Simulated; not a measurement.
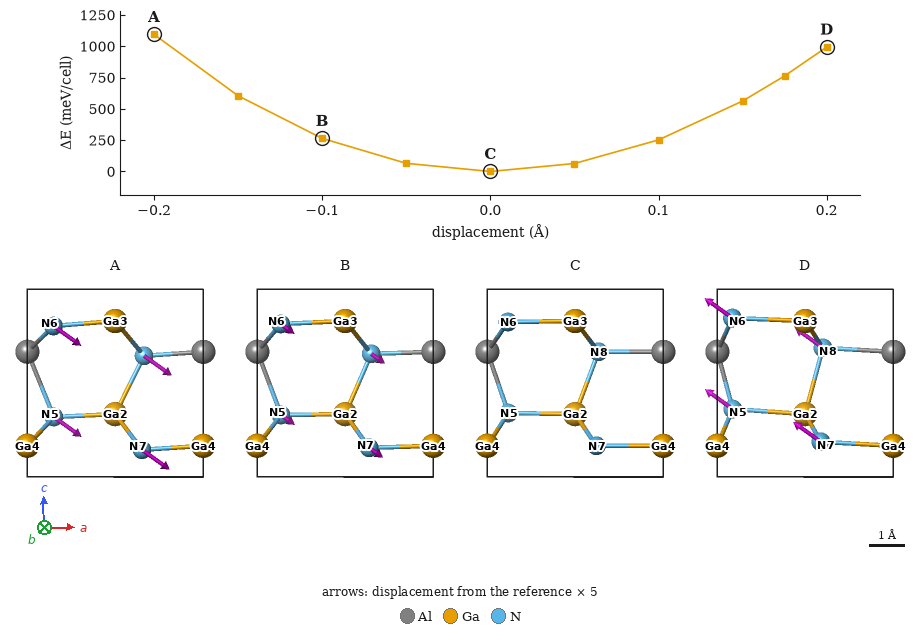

A scan of a crystal of AlGa$_{3}$N$_{4}$ (Pm): the whole N sublattice is shifted rigidly, towards the nearest copy of atom 8 (N) at 3.080 Å, all else fixed. The lettered frames are marked on the plot. A ball-and-stick model of the cell of the calculation, seen along the b axis. Purple arrows: displacements from the reference.

Theory: DFT r2SCAN, scalar-relativistic, plane waves, PAW. Settings: plane-wave cutoff 500 eV; k-point mesh 6 × 8 × 4; occupations gaussian; smearing width 0.05 eV; no spin polarisation. Energies (free energies at the smearing named) are counted from the relaxed crystal.

Describe the profile.

Of the computed points the lowest is at the displacement 0.00 Å, 0 meV/cell. At the ends of the scan the energy is 1094 meV/cell (−0.20 Å) and 993 meV/cell (0.20 Å). A fit over the points gives a curvature at zero of about 52 eV/Å² per cell. The well is nearly symmetric. At the highest point the shortest interatomic distance is 1.74 Å, against 1.89 Å in the reference. The distortion keeps the space group Pm.

Run times: 10 of the runs behind this (r2SCAN single point; inputs of 8 atoms) needed 6.6 to 25 s of wall time each (median 20 s), on 2 threads of AMD EPYC 9R45 (Zen 5) or virtual AMD Turin (Zen 5). The hosts were shared with other jobs. The program was a development build.
